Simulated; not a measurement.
# Ti₁₂Al₃InN₄: single-point calculation

Ti₁₂Al₃InN₄ (P4/mmm, 20 atoms in the cell), computed with DFT, PBE, dispersion d4, plane waves, PAW, no spin polarisation.

The structure derives from a Materials Project entry. Figures and captions count atoms from 1; the log counts them from 0 in places.

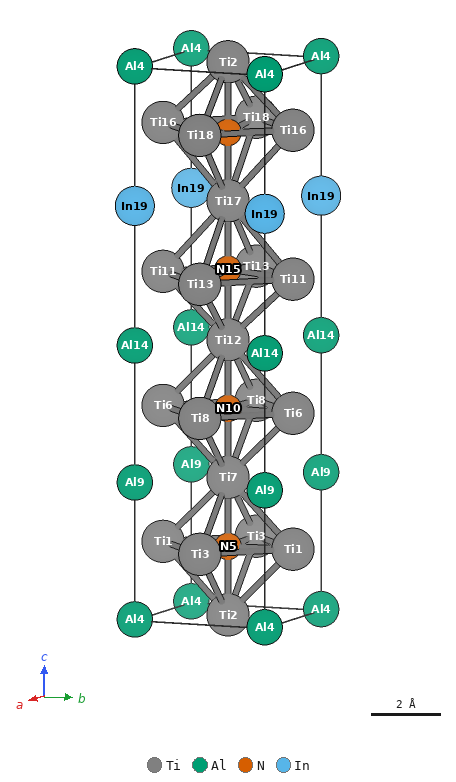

*The structure (ball-and-stick view of the cell of the calculation, seen slightly off an axis; atoms are numbered from 1 in the order of the input).*

### Input
```yaml
crystal:
  lattice:
    - [4.1642244014, 0.0, 0.0]
    - [0.0, 4.1642244014, 0.0]
    - [0.0, 0.0, 16.4211066134]
  atoms:
    - { symbol: Ti, position: [0.5, 0.0, 0.127102818] }
    - { symbol: Ti, position: [0.5, 0.5, 0.0013584378] }
    - { symbol: Ti, position: [0.0, 0.5, 0.127102818] }
    - { symbol: Al, position: [0.0, 0.0, 0.0023390575] }
    - { symbol: "N", position: [0.5, 0.5, 0.1251701196] }
    - { symbol: Ti, position: [0.5, 0.0, 0.372897182] }
    - { symbol: Ti, position: [0.5, 0.5, 0.25] }
    - { symbol: Ti, position: [0.0, 0.5, 0.372897182] }
    - { symbol: Al, position: [0.0, 0.0, 0.25] }
    - { symbol: "N", position: [0.5, 0.5, 0.3748298804] }
    - { symbol: Ti, position: [0.5, 0.0, 0.6153590161] }
    - { symbol: Ti, position: [0.5, 0.5, 0.4986415622] }
    - { symbol: Ti, position: [0.0, 0.5, 0.6153590161] }
    - { symbol: Al, position: [0.0, 0.0, 0.4976609425] }
    - { symbol: "N", position: [0.5, 0.5, 0.6262264512] }
    - { symbol: Ti, position: [0.5, 0.0, 0.8846409839] }
    - { symbol: Ti, position: [0.5, 0.5, 0.75] }
    - { symbol: Ti, position: [0.0, 0.5, 0.8846409839] }
    - { symbol: In, position: [0.0, 0.0, 0.75] }
    - { symbol: "N", position: [0.5, 0.5, 0.8737735488] }
basis:
  ecutwfc: 420
kpoints:
  mp_grid: { grid: [8, 8, 2] }
hamiltonian:
  xc: pbe
  dispersion: d4
scf:
  occupations: { method: gaussian, width: 0.1 }
output:
  forces: true
  eigenvalues: true
  stress: true
```

Command:
```bash
dft run input.yaml --threads 2 --pin off --max-ram 5120MiB --backend cpu --events-out ev --progress --plain --runs-dir out
```

### Output
```
Engine: dft, aarch64-unknown-linux-gnu
Pseudopotentials: kind: paw
Pseudopotential: Ti, paw, valence charge 12, recommended cutoff 420 eV (normal), Ti.paw
Pseudopotential: Al, paw, valence charge 3, recommended cutoff 420 eV (normal), Al.paw
Pseudopotential: N, paw, valence charge 5, recommended cutoff 420 eV (normal), N.paw
Pseudopotential: In, paw, valence charge 13, recommended cutoff 420 eV (normal), In.paw
Functional definition: PBE
  parameter kappa = 0.804
  parameter beta = 0.06672455060314922
  exchange = pbe_x(kappa = kappa, mu = beta*pi^2/3)
  correlation = pbe_c(beta = beta)
Crystal: 20 atoms, lattice volume = 284.755 Å³
Basis set: ecut = 420 eV, 5527 PW (Γ), exchange–correlation on 60×60×240 points (8 copies of the dense FFT grid, shifted against one another)
Bands: 113, of which v1, the nominal top of the filled ones, is band 93 counted from 1 (92 counted from 0)
Symmetry: 16 space group operations
Space group: P4/mmm (ITA 123), of the structure as read, at distance tolerance 6.6e-5 Å
k-points: 30 of 128
Non-local potential: Ti, projectors of the file, l = 0: 3, l = 1: 2, l = 2: 3, l = 3: 1
Non-local potential: Al, projectors of the file, l = 0: 2, l = 1: 2, l = 2: 1
Non-local potential: N, projectors of the file, l = 0: 2, l = 1: 2, l = 2: 1
Non-local potential: In, projectors of the file, l = 0: 2, l = 1: 2, l = 2: 2, l = 3: 2
PAW form: soft (Blöchl's): semilocal exchange-correlation on the pseudo side does not see the compensation charge
PAW one-centre angular grid: Ti, 590 points (default); XC on 64 Gauss nodes
PAW one-centre angular grid: Al, 110 points (default); XC on 64 Gauss nodes
PAW one-centre angular grid: N, 110 points (default); XC on 64 Gauss nodes
PAW one-centre angular grid: In, 590 points (default); XC on 64 Gauss nodes
Initial density: superposition of atomic densities (neutral atoms: chi_scale 0, normalization atom), corrected by the library's trained network
Initial wavefunctions: pseudopotential atomic-orbital guess
Functional: x = pbe(κ = 0.804, μ = 0.2195149727645171), c = pbe(β = 0.06672455060314922)
SCF iter   1: F=—  HF=-38766.485841 eV  |F-HF|=—  |Δ(HF+E_count)|=         —  Δρ=5.91e-3  dr2=4.07e-1  ethr=1.77e-3  ⟨swp⟩=5.6  Hψ=13214  notcnv=0
preconditioner: auto → Kerker (q_TF=auto, 2.541 Å⁻¹)  [metal: Δε(μ)=0.008 eV  Ē_g=6.550 eV  σ=0.100 eV  W_gap=0.04  n_scr=84 (ndim 8)  ℏωp=20.9 eV  f_vac=0.000  D(μ)=17.31/eV (n_scr^D=156)]
SCF iter   2: F=—  HF=-38766.469171 eV  |F-HF|=—  |Δ(HF+E_count)|=   1.67e-2  Δρ=2.83e-3  dr2=1.52e-1  ethr=2.19e-4  ⟨swp⟩=1.3  Hψ=3916  notcnv=0  defer=1
SCF iter   3: F=—  HF=-38766.463899 eV  |F-HF|=—  |Δ(HF+E_count)|=   5.27e-3  Δρ=1.05e-3  dr2=1.02e-2  ethr=8.17e-5  ⟨swp⟩=1.0  Hψ=3189  notcnv=0  defer=1
SCF iter   4: F=—  HF=-38766.462990 eV  |F-HF|=—  |Δ(HF+E_count)|=   9.09e-4  Δρ=3.66e-4  dr2=1.31e-3  ethr=5.49e-6  ⟨swp⟩=2.0  Hψ=4194  notcnv=0  defer=1
SCF iter   5: F=—  HF=-38766.462787 eV  |F-HF|=—  |Δ(HF+E_count)|=   2.03e-4  Δρ=9.85e-5  dr2=1.58e-4  ethr=7.03e-7  ⟨swp⟩=2.0  Hψ=4216  notcnv=0  defer=1
SCF iter   6: F=—  HF=-38766.462773 eV  |F-HF|=—  |Δ(HF+E_count)|=   1.37e-5  Δρ=4.09e-5  dr2=1.30e-5  ethr=8.49e-8  ⟨swp⟩=2.0  Hψ=4184  notcnv=0  defer=1
SCF iter   7: F=—  HF=-38766.462315 eV  |F-HF|=—  |Δ(HF+E_count)|=   4.59e-4  Δρ=1.66e-5  dr2=9.81e-7  ethr=6.97e-9  ⟨swp⟩=2.1  Hψ=5867  notcnv=0  defer=13
SCF iter   8: F=-38766.462314 eV  HF=-38766.462315 eV  |F-HF|=3.24e-8  |Δ(HF+E_count)|=   5.75e-8  Δρ=2.90e-6  dr2=4.36e-8  ethr=5.38e-11  ⟨swp⟩=9.8  Hψ=13442  notcnv=0
SCF 1 converged in 8 iterations: F = -38766.462314 eV  dr2 = 4.36e-8
  greatest PAW one-centre occupation: 0.999 electrons in one spin orbital (limit 2), on the Ti atom at site 11 (counted from 0), in its partial waves of l = 0
```

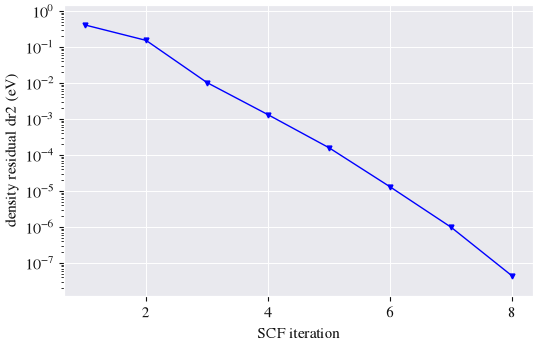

*Convergence of the self-consistent field: density residual dr2 against the SCF iteration.*

The residual falls at every step.

```
SCF converged after 8 iterations
Free energy (F): -38766.462314 eV
Harris-Foulkes:  -38766.462315 eV  (|F-HF|=3.24e-8)
Internal energy: -38766.374392 eV  (E = F + TS)
E sigma→0 (E₀):  -38766.418353 eV
Entropy (-TS):   -0.087922 eV (-4.396 meV/atom)
Fermi energy:    13.486455 eV
--- Per-component energies (eV) ---
  E_band       = -1768.272289
  E_kinetic    = 4125.718422
  E_local      = -13463.410885  (includes V_loc(G=0)·N_el)
  E_nonlocal   = 673.089591
  E_hartree    = 5654.769634
  E_xc         = -1755.921569
  E_vxc        = -1971.089648  (∫ρ·V_xc dr)
  E_paw        = -18638.261941  (= ΣΔE_a)
  E_vpaw       = -2442.123897  (= ΣTr[D̂ρ^β])
  E_aug_tail   = 0.001877  (compensation charges beyond the density's cutoff)
  E_ewald      = -15356.957067
  E_disp       = -5.402455  (pairwise vdW)
  E_smearing   = -0.087922  (= −TS)
  E_closure    = -0.000000  (closes the sum)
  Σ components = -38766.462314   (vs F -38766.462314, Δ=0.00e0)
--- Forces (eV/Å), atoms counted from 1 ---
  atom   1  Ti     0.00000000     0.00000000    -0.00236466
  atom   2  Ti     0.00000000     0.00000000     0.00503171
  atom   3  Ti     0.00000000     0.00000000    -0.00236466
  atom   4  Al     0.00000000     0.00000000    -0.00270308
  atom   5  N      0.00000000     0.00000000     0.00062234
  atom   6  Ti     0.00000000     0.00000000     0.00236466
  atom   7  Ti     0.00000000     0.00000000     0.00000000
  atom   8  Ti     0.00000000     0.00000000     0.00236466
  atom   9  Al     0.00000000     0.00000000     0.00000000
  atom  10  N      0.00000000     0.00000000    -0.00062234
  atom  11  Ti     0.00000000     0.00000000     0.00273599
  atom  12  Ti     0.00000000     0.00000000    -0.00503171
  atom  13  Ti     0.00000000     0.00000000     0.00273599
  atom  14  Al     0.00000000     0.00000000     0.00270308
  atom  15  N      0.00000000     0.00000000    -0.00578408
  atom  16  Ti     0.00000000     0.00000000    -0.00273599
  atom  17  Ti     0.00000000     0.00000000     0.00000000
  atom  18  Ti     0.00000000     0.00000000    -0.00273599
  atom  19  In    -0.00000000     0.00000000     0.00000000
  atom  20  N      0.00000000     0.00000000     0.00578408
  max |Σ_I F_I| component: 1.82e-17 eV/Å
--- Stress (GPa, compression-positive) ---
       -3.263366       0.000000       0.000000
        0.000000      -3.263366       0.000000
        0.000000       0.000000      -3.319272
  P = ⅓ Tr σ = -3.2820 GPa (-32.820 kbar)
--- Band table (eV; the first three rows and the last of 30) ---
  k-point 0: bands = ["-43.6792", "-43.5791", "-43.5658", "-43.5499", "-43.5496", "-43.4765", "-43.4762", "-43.4685", "-43.4684", "-43.4524", "-43.3993", "-43.3981", "-20.1045", "-20.0707", "-20.0707", "-20.0434", "-20.0305", "-20.0305", "-20.0252", "-20.0252", "-20.0005", "-19.9729", "-19.9729", "-19.9230", "-19.9230", "-19.8986", "-19.8672", "-19.7941", "-19.7884", "-19.7730", "-19.7708", "-19.7549", "-19.7549", "-19.7323", "-19.7323", "-19.7314", "-19.7314", "-19.7256", "-19.6677", "-19.6677", "-19.6523", "-19.6394", "-19.6394", "-19.6020", "-19.5940", "-19.5940", "-19.5774", "-19.5774", "-2.6458", "-2.3487", "-2.3390", "-2.0082", "-1.0439", "-1.0380", "-1.0260", "-1.0247", "-1.0247", "5.6830", "6.2054", "6.4144", "6.6039", "8.4801", "8.6345", "8.6553", "9.1185", "9.1185", "9.2898", "9.3142", "9.3142", "9.3563", "9.3563", "9.5963", "9.5963", "9.7298", "10.8004", "10.8499", "11.4798", "11.5269", "11.7069", "11.7069", "11.7334", "11.7566", "11.7566", "11.8134", "11.8134", "11.8787", "11.8787", "11.8891", "11.9230", "12.0230", "12.1495", "12.2437", "12.8477", "13.8040", "14.1093", "14.1891", "14.2957", "14.3445", "14.3445", "14.4305", "14.4305", "14.4387", "14.5354", "14.7078", "14.7078", "14.7634", "14.7634", "14.8171", "15.0701", "15.0701", "15.1235", "15.2294", "15.4660"]
  k-point 1: bands = ["-43.6792", "-43.5796", "-43.5636", "-43.5551", "-43.5462", "-43.4765", "-43.4762", "-43.4685", "-43.4684", "-43.4524", "-43.3991", "-43.3983", "-20.1032", "-20.0669", "-20.0669", "-20.0524", "-20.0483", "-20.0483", "-19.9977", "-19.9977", "-19.9886", "-19.9886", "-19.9712", "-19.9453", "-19.9206", "-19.9206", "-19.8282", "-19.7941", "-19.7885", "-19.7728", "-19.7710", "-19.7549", "-19.7549", "-19.7493", "-19.7320", "-19.7320", "-19.7317", "-19.7317", "-19.6660", "-19.6660", "-19.6426", "-19.6426", "-19.6338", "-19.6107", "-19.5904", "-19.5904", "-19.5796", "-19.5796", "-2.5740", "-2.5456", "-2.1256", "-2.0964", "-1.0439", "-1.0380", "-1.0260", "-1.0247", "-1.0247", "5.6977", "6.1238", "6.4885", "6.6378", "8.2957", "8.3033", "9.1619", "9.1619", "9.1952", "9.1952", "9.3242", "9.3744", "9.5114", "9.5114", "9.5162", "9.5162", "9.8719", "9.9637", "11.3549", "11.4410", "11.5403", "11.7239", "11.7239", "11.7266", "11.7521", "11.7577", "11.7577", "11.7836", "11.7836", "11.8364", "11.8924", "11.8924", "12.0913", "12.2077", "12.4307", "12.6811", "13.8233", "14.1767", "14.2186", "14.2336", "14.4143", "14.4143", "14.4343", "14.4343", "14.5442", "14.5442", "14.5607", "14.6834", "14.6834", "14.6844", "14.6991", "14.7511", "15.3342", "15.3669", "15.4671", "15.4929"]
  k-point 2: bands = ["-43.6786", "-43.5751", "-43.5621", "-43.5470", "-43.5466", "-43.4794", "-43.4791", "-43.4714", "-43.4713", "-43.4529", "-43.4001", "-43.3990", "-20.1084", "-20.0678", "-20.0629", "-20.0603", "-20.0449", "-20.0214", "-20.0145", "-20.0094", "-19.9835", "-19.9672", "-19.9614", "-19.9381", "-19.9193", "-19.8749", "-19.8719", "-19.8152", "-19.8028", "-19.7798", "-19.7792", "-19.7588", "-19.7478", "-19.7421", "-19.7395", "-19.7379", "-19.7227", "-19.7206", "-19.6879", "-19.6794", "-19.6547", "-19.6470", "-19.6094", "-19.6014", "-19.5976", "-19.5919", "-19.5831", "-19.5806", "-2.5710", "-2.2755", "-2.2646", "-1.9352", "-1.0415", "-1.0313", "-1.0249", "-1.0241", "-1.0202", "5.7891", "6.3040", "6.5093", "6.6679", "8.3854", "8.5434", "8.5617", "8.6726", "9.0275", "9.0431", "9.1259", "9.2379", "9.2836", "9.3063", "9.5233", "9.5504", "9.7003", "10.8550", "10.9207", "11.3287", "11.4902", "11.5262", "11.6337", "11.6871", "11.7229", "11.7247", "11.7391", "11.7984", "11.8308", "11.8701", "12.0858", "12.1439", "12.1808", "12.2614", "12.4049", "12.9003", "13.8464", "13.8791", "14.0219", "14.1099", "14.1759", "14.1787", "14.3582", "14.3599", "14.4571", "14.4847", "14.5006", "14.6223", "14.8084", "14.8448", "14.8645", "14.8823", "14.9525", "15.2685", "15.2808", "15.5200"]
  k-point 29: bands = ["-43.6728", "-43.5142", "-43.5142", "-43.5139", "-43.5139", "-43.5062", "-43.5062", "-43.5061", "-43.5061", "-43.4701", "-43.4162", "-43.4162", "-20.3457", "-20.3419", "-20.1783", "-20.1550", "-20.0344", "-20.0344", "-20.0035", "-20.0026", "-19.9973", "-19.9961", "-19.9792", "-19.9792", "-19.9042", "-19.9038", "-19.9038", "-19.8785", "-19.8785", "-19.7960", "-19.7960", "-19.7302", "-19.6831", "-19.6831", "-19.6461", "-19.6459", "-19.6419", "-19.6415", "-19.6054", "-19.6053", "-19.6035", "-19.6031", "-19.5976", "-19.5967", "-19.5967", "-19.5837", "-19.5837", "-19.5666", "-1.4972", "-1.4504", "-1.0735", "-1.0419", "-1.0419", "-0.9970", "-0.9865", "-0.9739", "-0.9338", "6.9027", "6.9027", "6.9735", "6.9735", "7.0927", "7.0927", "7.1054", "7.1054", "7.1435", "7.2439", "7.5569", "8.0607", "8.0931", "8.1268", "8.5741", "8.5819", "10.7395", "10.7395", "10.7566", "10.7566", "11.4648", "11.4648", "11.4943", "11.4943", "11.5540", "11.7441", "11.7726", "11.7811", "13.0529", "13.1483", "13.3306", "13.3306", "13.3507", "13.3507", "13.5277", "13.5277", "13.5580", "13.5580", "13.6677", "13.6677", "13.6841", "13.6841", "13.7255", "13.7701", "13.7978", "13.8461", "13.8461", "13.8659", "13.8659", "14.1803", "14.2993", "14.4146", "15.0288", "15.1454", "15.1711", "15.2173"]
```

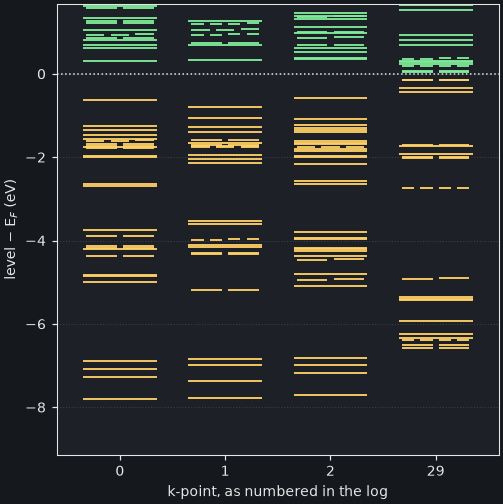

*Kohn–Sham levels near the Fermi level (dotted) at the few k-points that the log prints; levels within 0.02 eV of each other stand side by side.*

The system is metallic on the full mesh.

### Summary

| quantity | value |
| --- | --- |
| outcome | converged |
| space group (tolerance 0.01 Å) | P4/mmm (123) |
| electrons treated | 186 |
| free energy | −38766.4623 eV |
| Fermi energy | 13.486 eV |
| gap on the k-point mesh | none (metallic) |
| pressure | −3.28 GPa |
| largest force (length of the vector) | 0.006 eV/Å |
| hardware | 2 threads of Arm Neoverse V1, 24 GiB of memory available, shared host |
| wall time | 38 s (CPU time 76 s) |
| peak memory | 1.1 GiB |

### Notes

Settings chosen away from the usual ones: hamiltonian.dispersion set to d4.
